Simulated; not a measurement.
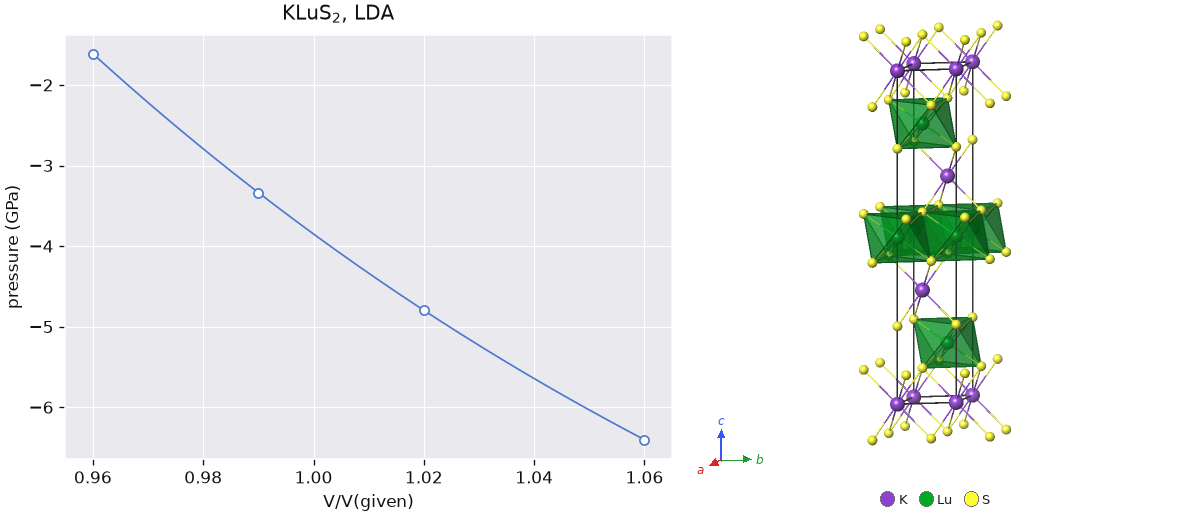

The figure shows the pressure against V/V(given) for KLuS₂, space group R-3m (No. 166). The conventional cell is drawn beside the plot.

The given structure:
```cif
data_structure
_symmetry_space_group_name_H-M 'P 1'
_symmetry_Int_Tables_number 1
_cell_length_a 7.6385
_cell_length_b 7.6385
_cell_length_c 7.6385
_cell_angle_alpha 29.962
_cell_angle_beta 29.962
_cell_angle_gamma 29.961
_cell_volume 98.46
loop_
_atom_site_label
_atom_site_type_symbol
_atom_site_fract_x
_atom_site_fract_y
_atom_site_fract_z
_atom_site_occupancy
K1 K 0.00000 0.00000 0.00000 1
Lu1 Lu 0.50000 0.50000 0.50000 1
S1 S 0.23369 0.23369 0.23369 1
S2 S 0.76631 0.76631 0.76631 1
```

Computed with an electronic-structure code: periodic Kohn-Sham DFT of a crystal at fixed atoms, scaled to the stated factor times the given cell; pressure positive in compression. Level: LDA.

method frozen-core PAW; relativity scalar; k mesh 7×7×7; occupations Fermi–Dirac; smearing width 0.01 eV; wave cutoff 420 eV; PAW set soft_2.

V(given) is 24.61 Å³/atom.

From this curve and the settings, what does the calculation give for the largest field gradient Vzz at the same points?

The largest field gradient Vzz rises from 2.883 1e21 V/m² at V/V(given) 0.96 to 3.242 1e21 V/m² at 1.06.

```json
{"V/V(given)": "0.96", "largest field gradient Vzz (1e21 V/m²)": "2.883"}
{"V/V(given)": "0.99", "largest field gradient Vzz (1e21 V/m²)": "3.014"}
{"V/V(given)": "1.02", "largest field gradient Vzz (1e21 V/m²)": "3.123"}
{"V/V(given)": "1.06", "largest field gradient Vzz (1e21 V/m²)": "3.242"}
```

Caveats: PAW files made with PBE; field gradient without spin-orbit coupling on heavy atoms; no spin-orbit coupling on heavy atoms; the volumes run don't bracket the minimum of the energy, so any equilibrium value is extrapolated; the atomic fractions, and in a volume scan the shape, are frozen while scaling, which makes layered, chain and framework solids too stiff.

Run times: 4 timed runs behind this (inputs of 4 atoms) took 9.1 to 13 s of wall time each, on one thread of Arm Neoverse V2. Launch command: `dft run input.yaml --threads 1 --pin off --max-ram 4096MiB --backend cpu --events-out ev --progress --plain --runs-dir out`. The hosts were shared with other jobs. The program was a development build.
